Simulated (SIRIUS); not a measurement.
# CuPd (Skaergaardite) (Pm-3m) in SIRIUS: convergence with k mesh, part 3 of 3

SIRIUS 7.12.0. The steps go on from the part before.

**7. With k mesh 9 × 9 × 9**

Input file sirius.json:

```json
{
  "control": {
    "processing_unit": "cpu",
    "std_evp_solver_name": "lapack",
    "gen_evp_solver_name": "lapack",
    "verbosity": 2,
    "print_forces": true,
    "ortho_rf": true,
    "use_second_variation": true,
    "rmt_max": 3.0,
    "num_bands_to_print": 24,
    "save_wf": true
  },
  "parameters": {
    "electronic_structure_method": "full_potential_lapwlo",
    "xc_functionals": ["XC_GGA_X_PBE", "XC_GGA_C_PBE"],
    "core_relativity": "dirac",
    "valence_relativity": "iora",
    "num_fv_states": 30,
    "smearing": "fermi_dirac",
    "smearing_width": 0.0018374661,
    "pw_cutoff": 20,
    "gk_cutoff": 3.78,
    "lmax_apw": 11,
    "lmax_rho": 8,
    "lmax_pot": 8,
    "num_mag_dims": 0,
    "auto_rmt": 0,
    "ngridk": [9, 9, 9],
    "shiftk": [0, 0, 0],
    "num_dft_iter": 80,
    "energy_tol": 1e-07,
    "density_tol": 1e-05,
    "use_symmetry": true
  },
  "settings": {"tol_ne": 1e-10},
  "iterative_solver": {"type": "exact"},
  "mixer": {"type": "anderson", "beta": 0.5, "max_history": 8},
  "unit_cell": {
    "lattice_vectors": [[5.6465016604, 0.0, 0.0], [0.0, 5.6465016604, 0.0], [0.0, 0.0, 5.6465016604]],
    "atom_types": ["Cu", "Pd"],
    "atom_files": {"Cu": "Cu.json", "Pd": "Pd.json"},
    "atoms": {"Cu": [[0.0, 0.0, 0.0]], "Pd": [[0.5, 0.5, 0.5]]}
  }
}
```

Input file Cu.json:

```json
{
  "name": "copper",
  "symbol": "Cu",
  "number": 29,
  "mass": 63.546,
  "rmin": 1e-06,
  "rmt": 2.33,
  "nrmt": 800,
  "rinf": 15.61,
  "core": "1s2s2p",
  "valence": [
    {"basis": [{"enu": 0.06, "dme": 0, "n": 0, "auto": 0}, {"enu": 0.06, "dme": 1, "n": 0, "auto": 0}]},
    {"l": 0, "n": 1, "basis": [{"enu": 0.16, "dme": 0, "n": 0, "auto": 0}]},
    {"l": 1, "n": 2, "basis": [{"enu": 0.16, "dme": 0, "n": 0, "auto": 0}]},
    {"l": 2, "n": 3, "basis": [{"enu": 0.16, "dme": 0, "n": 0, "auto": 0}]},
    {"l": 3, "n": 4, "basis": [{"enu": 0.16, "dme": 0, "n": 0, "auto": 0}]}
  ],
  "lo": [
    {"l": 0, "basis": [{"enu": 0.16, "dme": 0, "n": 0, "auto": 0}, {"enu": 0.16, "dme": 1, "n": 0, "auto": 0}]},
    {
      "l": 0,
      "basis": [{"enu": -3.8459, "dme": 0, "n": 3, "auto": 1}, {"enu": -3.8459, "dme": 1, "n": 3, "auto": 1}]
    },
    {
      "l": 0,
      "basis": [{"enu": -3.8459, "dme": 1, "n": 3, "auto": 1}, {"enu": 0.16, "dme": 0, "n": 0, "auto": 0}]
    },
    {"l": 0, "basis": [{"enu": 0.16, "dme": 0, "n": 0, "auto": 0}, {"enu": 3.1072, "dme": 0, "n": 0, "auto": 0}]},
    {"l": 1, "basis": [{"enu": 0.16, "dme": 0, "n": 0, "auto": 0}, {"enu": 0.16, "dme": 1, "n": 0, "auto": 0}]},
    {
      "l": 1,
      "basis": [{"enu": -2.3053, "dme": 0, "n": 3, "auto": 1}, {"enu": -2.3053, "dme": 1, "n": 3, "auto": 1}]
    },
    {
      "l": 1,
      "basis": [{"enu": -2.3053, "dme": 1, "n": 3, "auto": 1}, {"enu": 0.16, "dme": 0, "n": 0, "auto": 0}]
    },
    {"l": 1, "basis": [{"enu": 0.16, "dme": 0, "n": 0, "auto": 0}, {"enu": 3.5493, "dme": 0, "n": 0, "auto": 0}]},
    {"l": 2, "basis": [{"enu": 0.16, "dme": 0, "n": 0, "auto": 0}, {"enu": 0.16, "dme": 1, "n": 0, "auto": 0}]},
    {"l": 2, "basis": [{"enu": 0.16, "dme": 1, "n": 0, "auto": 0}, {"enu": 0.16, "dme": 2, "n": 0, "auto": 0}]},
    {"l": 2, "basis": [{"enu": 0.16, "dme": 0, "n": 0, "auto": 0}, {"enu": 3.0335, "dme": 0, "n": 0, "auto": 0}]},
    {"l": 3, "basis": [{"enu": 0.16, "dme": 0, "n": 0, "auto": 0}, {"enu": 0.16, "dme": 1, "n": 0, "auto": 0}]},
    {"l": 3, "basis": [{"enu": 0.16, "dme": 0, "n": 0, "auto": 0}, {"enu": 3.3651, "dme": 0, "n": 0, "auto": 0}]}
  ],
  "free_atom": [... radial grid and density of the free atom, the start of the SCF ...]
}
```

Input file Pd.json:

```json
{
  "name": "palladium",
  "symbol": "Pd",
  "number": 46,
  "mass": 106.42,
  "rmin": 1e-06,
  "rmt": 2.48,
  "nrmt": 800,
  "rinf": 14.72,
  "core": "1s2s2p3s3p3d",
  "valence": [
    {"basis": [{"enu": 0.06, "dme": 0, "n": 0, "auto": 0}, {"enu": 0.06, "dme": 1, "n": 0, "auto": 0}]},
    {"l": 0, "n": 1, "basis": [{"enu": 0.16, "dme": 0, "n": 0, "auto": 0}]},
    {"l": 1, "n": 2, "basis": [{"enu": 0.16, "dme": 0, "n": 0, "auto": 0}]},
    {"l": 2, "n": 3, "basis": [{"enu": 0.16, "dme": 0, "n": 0, "auto": 0}]},
    {"l": 3, "n": 4, "basis": [{"enu": 0.16, "dme": 0, "n": 0, "auto": 0}]}
  ],
  "lo": [
    {"l": 0, "basis": [{"enu": 0.16, "dme": 0, "n": 0, "auto": 0}, {"enu": 0.16, "dme": 1, "n": 0, "auto": 0}]},
    {"l": 0, "basis": [{"enu": -2.81, "dme": 0, "n": 4, "auto": 1}, {"enu": -2.81, "dme": 1, "n": 4, "auto": 1}]},
    {"l": 0, "basis": [{"enu": -2.81, "dme": 1, "n": 4, "auto": 1}, {"enu": 0.16, "dme": 0, "n": 0, "auto": 0}]},
    {"l": 0, "basis": [{"enu": 0.16, "dme": 0, "n": 0, "auto": 0}, {"enu": 2.7615, "dme": 0, "n": 0, "auto": 0}]},
    {"l": 1, "basis": [{"enu": 0.16, "dme": 0, "n": 0, "auto": 0}, {"enu": 0.16, "dme": 1, "n": 0, "auto": 0}]},
    {
      "l": 1,
      "basis": [{"enu": -1.5649, "dme": 0, "n": 4, "auto": 1}, {"enu": -1.5649, "dme": 1, "n": 4, "auto": 1}]
    },
    {
      "l": 1,
      "basis": [{"enu": -1.5649, "dme": 1, "n": 4, "auto": 1}, {"enu": 0.16, "dme": 0, "n": 0, "auto": 0}]
    },
    {"l": 1, "basis": [{"enu": 0.16, "dme": 0, "n": 0, "auto": 0}, {"enu": 3.1517, "dme": 0, "n": 0, "auto": 0}]},
    {"l": 2, "basis": [{"enu": 0.16, "dme": 0, "n": 0, "auto": 0}, {"enu": 0.16, "dme": 1, "n": 0, "auto": 0}]},
    {"l": 2, "basis": [{"enu": 0.16, "dme": 1, "n": 0, "auto": 0}, {"enu": 0.16, "dme": 2, "n": 0, "auto": 0}]},
    {"l": 2, "basis": [{"enu": 0.16, "dme": 0, "n": 0, "auto": 0}, {"enu": 2.6964, "dme": 0, "n": 0, "auto": 0}]},
    {"l": 3, "basis": [{"enu": 0.16, "dme": 0, "n": 0, "auto": 0}, {"enu": 0.16, "dme": 1, "n": 0, "auto": 0}]},
    {"l": 3, "basis": [{"enu": 0.16, "dme": 0, "n": 0, "auto": 0}, {"enu": 2.9891, "dme": 0, "n": 0, "auto": 0}]}
  ],
  "free_atom": [... radial grid and density of the free atom, the start of the SCF ...]
}
```

Input file sirius_start.json:

```json
{
  "control": {
    "processing_unit": "cpu",
    "std_evp_solver_name": "lapack",
    "gen_evp_solver_name": "lapack",
    "verbosity": 1,
    "print_forces": false,
    "ortho_rf": true,
    "use_second_variation": true,
    "rmt_max": 3.0,
    "num_bands_to_print": 24,
    "save_wf": false
  },
  "parameters": {
    "electronic_structure_method": "full_potential_lapwlo",
    "xc_functionals": ["XC_LDA_X", "XC_LDA_C_PW"],
    "core_relativity": "dirac",
    "valence_relativity": "iora",
    "num_fv_states": 30,
    "smearing": "fermi_dirac",
    "smearing_width": 0.0055123983,
    "pw_cutoff": 20,
    "gk_cutoff": 3.02,
    "lmax_apw": 11,
    "lmax_rho": 8,
    "lmax_pot": 8,
    "num_mag_dims": 0,
    "auto_rmt": 0,
    "ngridk": [4, 4, 4],
    "shiftk": [0, 0, 0],
    "num_dft_iter": 30,
    "energy_tol": 0.01,
    "density_tol": 0.05,
    "use_symmetry": true
  },
  "settings": {"tol_ne": 1e-10},
  "iterative_solver": {"type": "exact"},
  "mixer": {"type": "anderson", "beta": 0.5, "max_history": 8},
  "unit_cell": {
    "lattice_vectors": [[5.6465016604, 0.0, 0.0], [0.0, 5.6465016604, 0.0], [0.0, 0.0, 5.6465016604]],
    "atom_types": ["Cu", "Pd"],
    "atom_files": {"Cu": "Cu.json", "Pd": "Pd.json"},
    "atoms": {"Cu": [[0.0, 0.0, 0.0]], "Pd": [[0.5, 0.5, 0.5]]}
  }
}
```

Command:

```console
$ OMP_NUM_THREADS=1 sirius.scf --input=sirius_start.json --output=start.json
$ OMP_NUM_THREADS=1 sirius.scf --input=sirius.json --output=output.json --task=1
```

It took 57 s on 1 thread of Arm Neoverse V2, shared host; peak memory 0.42 GiB.

It converged, with:

```
Free energy                                       : -182373.1844 eV
Band gap on the k mesh                            : none (metal or under the smearing width)
All electrons inside the program's atomic spheres : Pd 44.87; Cu 28.12 (radii Cu 2.33, Pd 2.48 bohr)
```

**8. With k mesh 11 × 11 × 11**

Edit sirius.json of step 7 so:

```diff
@@ -28,3 +28,3 @@
     "auto_rmt": 0,
-    "ngridk": [9, 9, 9],
+    "ngridk": [11, 11, 11],
     "shiftk": [0, 0, 0],
```

Cu.json is that of step 7.

Pd.json is that of step 7.

sirius_start.json is that of step 7.

Potentials or basis: all-electron FP-LAPW, apw+lo standard.

Command:

```console
$ OMP_NUM_THREADS=1 sirius.scf --input=sirius_start.json --output=start.json
$ OMP_NUM_THREADS=1 sirius.scf --input=sirius.json --output=output.json --task=1
```

The log of the run:

```text
[info] SIRIUS version : 7.12.0
[info] number of MPI ranks           : 1
[info] MPI grid                      : 1 1
[info] maximum number of OMP threads : 1
[fft] FFT context for density and potential
[fft] =====================================
[fft]   plane wave cutoff                     : 20
[fft]   grid size                             : 40 40 40   total : 64000
[fft]   grid limits                           : -19 20   -19 20   -19 20
[fft]   number of G-vectors within the cutoff : 24303
[fft]   number of G-shells                    : 672
[fft] FFT context for coarse grid
[fft] =====================================
[fft]   plane wave cutoff                     : 7.56
[fft]   grid size                             : 16 16 16   total : 4096
[fft]   grid limits                           : -7 8   -7 8   -7 8
[fft]   number of G-vectors within the cutoff : 1357
[fft]   number of G-shells                    : 55
[unit cell] lattice vectors
[unit cell]   a1 :       5.6465016604      0.0000000000      0.0000000000
[unit cell]   a2 :       0.0000000000      5.6465016604      0.0000000000
[unit cell]   a3 :       0.0000000000      0.0000000000      5.6465016604
[unit cell] reciprocal lattice vectors
[unit cell]   b1 :       1.1127571876      0.0000000000      0.0000000000
[unit cell]   b2 :       0.0000000000      1.1127571876      0.0000000000
[unit cell]   b3 :       0.0000000000      0.0000000000      1.1127571876
[unit cell] unit cell volume :       180.02730516 [a.u.^3]
[unit cell] 1/sqrt(omega)    :         0.07452995
[unit cell] MT volume        :       116.87700241 (64.92%)
[unit cell] IT volume        :        63.15030275 (35.08%)
[unit cell] number of atom types : 2
[... 415 lines left out ...]
[generate_core_charge_density]   n,l,k : 2 1 2  energy :        -113.99506979
[generate_core_charge_density]   n,l,k : 3 0 1  energy :         -23.03462953
[generate_core_charge_density]   n,l,k : 3 1 1  energy :         -19.32996980
[... 30 lines left out ...]
[find] valence_eval_sum               :     -32.28208087
[find] core_eval_sum                  :   -3930.15851435
[find] kinetic energy                 :    6953.53462382
[find] enuc                           :   -8123.78909945
[find] <rho|V^{XC}>                   :    -276.02041113
[find] <rho|E^{XC}>                   :    -211.85881358
[find] <mag|B^{XC}>                   :       0.00000000
[find] <rho|V^{H}>                    :  -10639.95480791
[find] smearing (-TS)                 :      -0.00044571
[find] SCF correction                 :       0.00000212
[find] Total energy                   :   -6702.09069105 (Ha),  -13404.18138210 (Ry)
[find] Free energy (E-TS)             :   -6702.09113676 (Ha),  -13404.18227352 (Ry)
[find] band gap (eV)                  :       0.00000000
[find] Efermi                         :       0.27083844
[find] iteration : 9, RMS (target) : 2.6784e-06 (1.0000e-05) , energy difference (target) : 4.5027e-08 (1.0000e-07)
[find] converged after 10 SCF iterations!
[find] Charges and magnetic moments
[find] --------------------------------------------------------------------------------
[find] atom      charge    core leakage
[find] --------------------------------------------------------------------------------
[find]    0   28.123529    1.255633e-14
[find]    1   44.871882    1.237413e-08
[find] total core leakage    : 1.23741385e-08
[find] interstitial charge   : 2.004586
[find] total charge          : 74.999997
[find] Energy
[find] --------------------------------------------------------------------------------
[find] valence_eval_sum               :     -32.28208087
[find] core_eval_sum                  :   -3930.15851435
[find] kinetic energy                 :    6953.53462382
[find] enuc                           :   -8123.78909945
[find] <rho|V^{XC}>                   :    -276.02041113
[find] <rho|E^{XC}>                   :    -211.85881358
[find] <mag|B^{XC}>                   :       0.00000000
[find] <rho|V^{H}>                    :  -10639.95480791
[find] smearing (-TS)                 :      -0.00044571
[find] SCF correction                 :       0.00000212
[find] Total energy                   :   -6702.09069105 (Ha),  -13404.18138210 (Ry)
[find] Free energy (E-TS)             :   -6702.09113676 (Ha),  -13404.18227352 (Ry)
[find] band gap (eV)                  :       0.00000000
[find] Efermi                         :       0.27083844
[ground_state]
[ground_state] ==== total Forces in Ha/bohr =====
[ground_state] atom:    0, force:       0.0000000      0.0000000      0.0000000
[ground_state] atom:    1, force:       0.0000000      0.0000000      0.0000000
[ground_state] ==== contribution from density =====
[ground_state] atom:    0, force:       0.0000000      0.0000000      0.0000000
[ground_state] atom:    1, force:       0.0000000      0.0000000      0.0000000
[ground_state] ==== contribution from Hartree potential =====
[ground_state] atom:    0, force:       0.0000000      0.0000000      0.0000000
[ground_state] atom:    1, force:       0.0000000      0.0000000      0.0000000
[ground_state] ==== contribution from IBS =====
[ground_state] atom:    0, force:       0.0000000      0.0000000      0.0000000
[ground_state] atom:    1, force:       0.0000000      0.0000000      0.0000000
```

It took 69 s on 1 thread of Arm Neoverse V2, shared host; peak memory 0.47 GiB.

What came out:

| Item | Value |
| --- | --- |
| Free energy | -182373.1906 eV |
| Band gap on the k mesh | none (metal or under the smearing width) |
| All electrons inside the program's atomic spheres | Pd 44.87; Cu 28.12 (radii Cu 2.33, Pd 2.48 bohr) |

**9. The series at a glance**

```csv
k mesh,"energy less the tightest run, at zero smearing (meV/atom)",SCF cycles,CPU time (s),peak memory (GiB)
1 × 1 × 1,-2154.51,10,34,0.33
3 × 3 × 3,-107.10,10,36,0.34
4 × 4 × 4,71.16,13,55,0.35
5 × 5 × 5,4.70,12,53,0.35
7 × 7 × 7,4.08,11,49,0.38
9 × 9 × 9,3.61,10,57,0.42
11 × 11 × 11,0.00,10,69,0.47
```

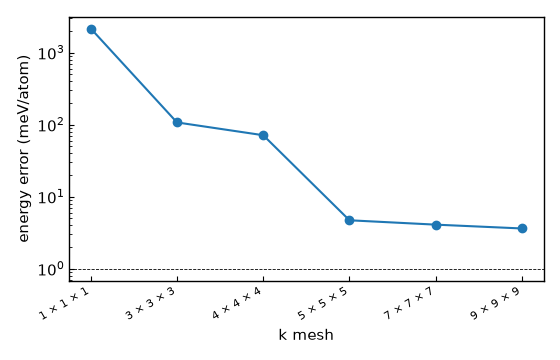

Size of the energy error against the tightest run, which is left out; errors under 0.01 meV/atom are drawn at 0.01, and the dashed line marks 1 meV/atom.

Not settled before the last step: the energy (to 1 meV/atom). Meshes of other sizes hit other points, so gaps and Fermi surfaces needn't settle smoothly. The tightest run that finished is the yardstick and may itself not be fully converged.
